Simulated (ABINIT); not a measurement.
# Run report: Cu, geometry relaxation

- system: Cu (2 atoms in the cell)
- method: Kohn-Sham DFT of a periodic cell, PBE with D3, JTH PAW PBE v2.0, no spin polarisation (ABINIT 10.8.3)

The structure derives from a Materials Project entry. The input holds or restrains some coordinates.

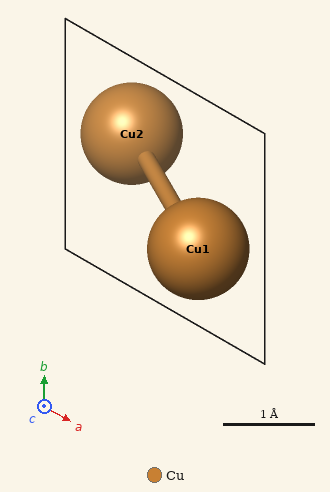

*The structure as given in the input (ball-and-stick view of the cell of the calculation, along the c axis; atoms are numbered from 1 in the order of the input). An atom can appear more than once, as a periodic image.*

Near neighbours in the periodic cell (some may lie outside the picture): Cu has 12 Cu at 2.52 to 2.53 Å.

## Results in brief

| quantity | value |
| --- | --- |
| outcome | converged under the restraints of the input |
| space group (tolerance 0.01 Å) | P6₃/mmc (194) |
| electrons treated | 38 |
| free energy | −10774.6929 eV |
| dispersion energy | −1.0525 eV |
| gap on the k-point mesh | none (metallic) |
| pressure | 0.06 GPa |
| final volume | 22.71 Å³ |
| largest force (length of the vector) at the end, held atoms and coordinates included | under 0.001 eV/Å |
| final cell | a = 2.530 Å, b = 2.530 Å, c = 4.097 Å, α = 90.00°, β = 90.00°, γ = 120.00° |
| hardware | 1 thread of Arm Neoverse V2, 24 GiB of memory available, shared host |
| wall time | 73 s |
| peak memory | 0.11 GiB |

## Input file
```python
import json, os
import numpy as np
from ase.constraints import FixSymmetry
from ase.optimize import BFGS
from ase.filters import FrechetCellFilter
from ase.units import GPa
from ase.calculators.mixing import SumCalculator
from dftd3.ase import DFTD3
from ase.calculators.abinit import Abinit, AbinitProfile
from ase import Atoms

atoms = Atoms(['Cu', 'Cu'],
              cell=[[2.5340966698, 0.0, 0.0], [-1.2670483349, 2.1945920917, 0.0], [0.0, 0.0, 4.112571]],
              scaled_positions=[[0.6666666667, 0.3333333333, 0.75], [0.3333333333, 0.6666666667, 0.25]],
              pbc=True)

profile = AbinitProfile(command='abinit', pp_paths=[os.path.abspath('pseudos')])
params = dict(
    pps='pawxml', xc='PBE',
    chksymtnons=0,
    tolsym=1e-05,
    ecut=707.496,
    pawecutdg=1306.1465,
    pawxcdev=0,
    kptopt=1,
    ngkpt=[8, 8, 5],
    nshiftk=1,
    shiftk=[0.0, 0.0, 0.0],
    ixc=11,
    nband=23,
    occopt=3,
    tsmear=0.05,
    nstep=100,
    tolvrs=1e-09,
    prtwf=0,
    prtden=0,
    ecutsm=0.5,
)

atoms.calc = SumCalculator([Abinit(profile=profile, directory='run', **params), DFTD3(method='pbe', damping='d3zero')])
atoms.set_constraint(FixSymmetry(atoms, symprec=1e-4))
opt = BFGS(FrechetCellFilter(atoms), trajectory='opt.traj')
converged = opt.run(fmax=0.02, steps=30)
print('converged', converged)
print('cell (A)', np.round(atoms.cell[:], 5).tolist())
energy = atoms.get_potential_energy()
forces = atoms.get_forces()
stress = atoms.get_stress()
print(f'energy {energy:.6f} eV')
print('forces (eV/A)')
print(np.round(forces, 5))
print('stress (GPa, Voigt, tension positive)', np.round(stress / GPa, 4))
json.dump(dict(energy=energy, forces=forces.tolist(), stress=stress.tolist(), cell=atoms.cell.tolist(), frac=atoms.get_scaled_positions(wrap=False).tolist()), open('results.json', 'w'))
```

## File abinit.in
```
chksymtnons 0
ecut 707.496 eV
ecutsm 0.5
ixc 11
kptopt 1
natom 2
nband 23
ngkpt
8 8 5
nshiftk 1
nsppol 1
nstep 100
occopt 3
pawecutdg 1306.1465 eV
pawxcdev 0
prtden 0
prtwf 0
shiftk
0.0 0.0 0.0
tolsym 1e-05
tolvrs 1e-09
tsmear 0.05 eV
#Definition of the unit cell
acell
1.00000000000000 1.00000000000000 1.00000000000000 Angstrom
rprim
2.52984925512720 -0.00000000000000 -0.00000000000000
-1.26492462756360 2.19091372268529 0.00000000000000
-0.00000000000000 -0.00000000000000 4.09717073723517
chkprim 0 # Allow non-primitive cells
#Definition of the atom types
ntypat 1
znucl 29
#Enumerate different atomic species
typat
 1 1
pseudos "./pseudos/Cu.GGA_PBE-JTH.xml"
#Definition of the atoms
xcart
2.39036111616052 1.38007563359967 5.80689793812588
0.00000000023904 2.76015126733735 1.93563264604196
chkexit 1 # abinit.exit file in the running directory terminates after the current SCF
```

Run as:
```bash
python run.py
```

## What the program printed
```
Step          Energy          fmax
BFGS:    0   -10774.691975        0.109949
BFGS:    1   -10774.692358        0.089107
BFGS:    2   -10774.692558        0.012485
converged True
cell (A) [[2.52985, -0.0, -0.0], [-1.26492, 2.19091, 0.0], [-0.0, -0.0, 4.09717]]
energy -10774.692558 eV
forces (eV/A)
[[ 0. -0. -0.]
 [-0.  0.  0.]]
stress (GPa, Voigt, tension positive) [-0.1762 -0.1762  0.1584 -0.      0.     -0.    ]
```

## Trajectory as extended XYZ (Å, eV, eV/Å), 3 frames, from step=0 to step=2
```
2
Lattice="2.5341 0.0000 0.0000 -1.2670 2.1946 0.0000 0.0000 0.0000 4.1126" Properties=species:S:1:pos:R:3:forces:R:3 step=0 energy=-10774.69197
Cu    1.2670    0.7315    3.0844    0.0000   0.0000   0.0000
Cu    0.0000    1.4631    1.0281    0.0000   0.0000   0.0000
2
Lattice="2.5331 0.0000 0.0000 -1.2666 2.1938 0.0000 0.0000 0.0000 4.1093" Properties=species:S:1:pos:R:3:forces:R:3 step=1 energy=-10774.69236
Cu    1.2666    0.7313    3.0820    0.0000   0.0000   0.0000
Cu    0.0000    1.4625    1.0273    0.0000   0.0000   0.0000
2
Lattice="2.5298 0.0000 0.0000 -1.2649 2.1909 0.0000 0.0000 0.0000 4.0972" Properties=species:S:1:pos:R:3:forces:R:3 step=2 energy=-10774.69256
Cu    1.2649    0.7303    3.0729    0.0000   0.0000   0.0000
Cu    0.0000    1.4606    1.0243    0.0000   0.0000   0.0000
```

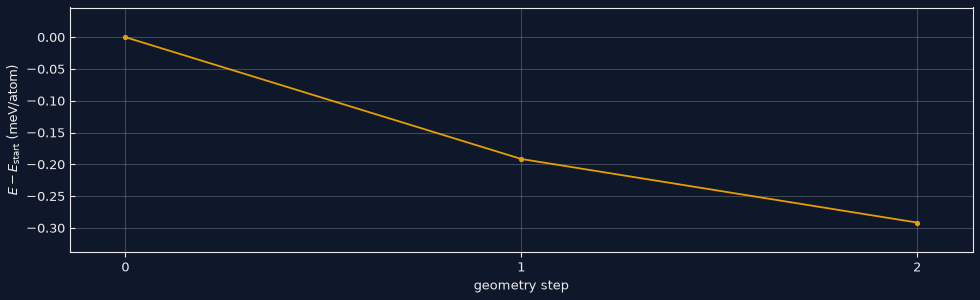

*Progress of the restrained relaxation, step by step (steps are counted from 0).*

After 2 geometry steps the energy has fallen by 0.3 meV per atom. All forces vanish by symmetry, so only the cell relaxes. The atoms keep their places relative to the cell (all moves are under 0.005 Å). 
